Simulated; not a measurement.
System: Rb2SnF6.

Space group P-3m1; the calculation finds a residual pressure of about 3 GPa at this fixed cell. The cell comes from a database of computed structures, not from a measurement.

```
Rb Sn F
1.0
     6.03078    0.00000    0.00000
    -3.01539    5.22281    0.00000
     0.00000    0.00000    4.78620
Rb Sn F
2 1 6
Direct
  0.33333 0.66667 0.30204
  0.66667 0.33333 0.69796
  0.00000 0.00000 0.00000
  0.84144 0.15856 0.22785
  0.15856 0.84144 0.77215
  0.84144 0.68287 0.22785
  0.15856 0.31713 0.77215
  0.31713 0.15856 0.22785
  0.68287 0.84144 0.77215
```

Method: DFT PBE, scalar-relativistic, plane waves, PAW.

Q: Which states lie at the band edges, or at the Fermi level if it is a metal?

A: It is gapped, with a Kohn–Sham gap of 5.6 eV on the k-point mesh.
- The top of the valence band: F 2p (over 95 %) by Löwdin projection on a minimal orbital set; in space F over 95 %, Rb little and Sn little.
- The bottom of the conduction band: Sn 5s (35 %), Rb 5s (30 %) and F 2p (25 %) by Löwdin projection on a minimal orbital set; in space F about 70 %, Sn about 20 % and Rb about 10 %. The two measures disagree here: the projection uses a minimal set of atomic orbitals, while the spatial cells share out diffuse density by volume.

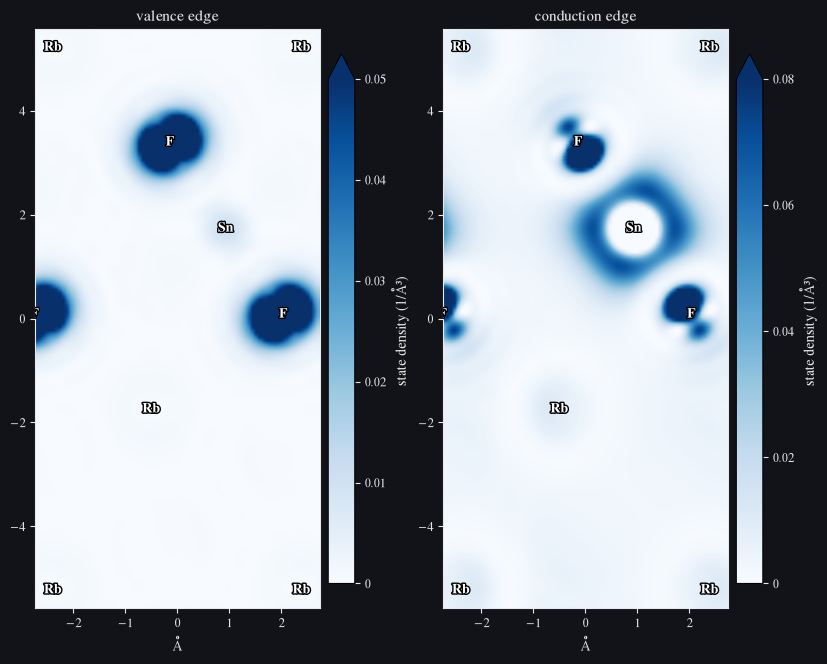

Computed densities of these states (windows −0.6 to 0.0 eV and +5.6 to +6.2 eV about the valence-band maximum) on the (110) plane of the conventional cell.

Core electrons are frozen (PAW), so the fields are smoothed inside the atomic spheres.

Cost of the run: 16 s on 2 threads of Arm Neoverse N1 (shared host), peak memory 0.55 GiB.
